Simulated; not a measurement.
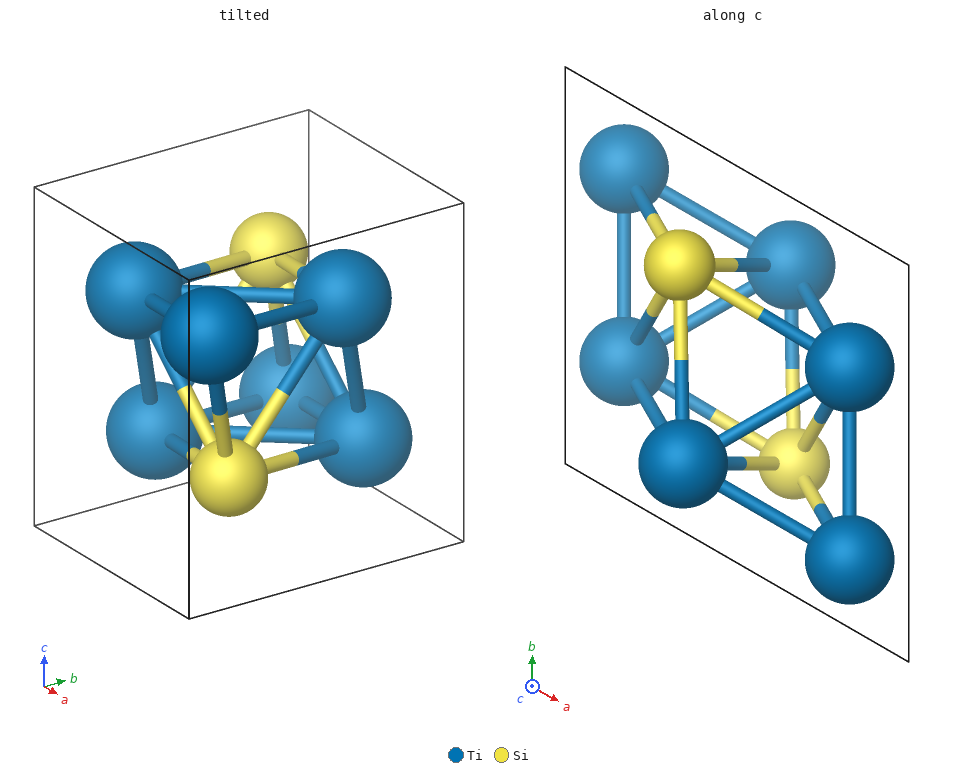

The image is a ball-and-stick drawing of a crystal, viewed slightly off an axis and along the c axis. Atoms at the boundary of the conventional unit cell (the box) are drawn once for each face, edge or corner they touch.

Ti3Si, space group P6_3/mmc (No. 194), a = 5.63 Å, b = 5.63 Å, c = 4.50 Å, α = 90.00°, β = 90.00°, γ = 120.00°.

Theory: DFT r2SCAN, scalar-relativistic, plane waves, PAW. Numerical settings: an energy cutoff of 500 eV, the zone sampled with 12×12×10 points, Gaussian smearing of 0.15 eV, no spin polarisation.

Is the electronic structure metallic or gapped?

Answer. No gap: in this calculation bands cross the Fermi level.

Under what pressure is the structure?

Answer. The computed pressure is 0.0 GPa, close to zero.

It goes back to a structure listed in the Materials Project. Earlier steps of the study, as a rule a relaxation of our own, may have changed the cell and positions, so they can lie some per cent off the listed ones. It was run through an electronic-structure code as a DFT input.

Timing: the r2SCAN single point behind this (8 atoms in its input) needed 34 s (wall time) on 2 threads of Arm Neoverse V2, with a peak memory of 1.1 GiB. The host was shared, so the time is rough. The program was a development build.
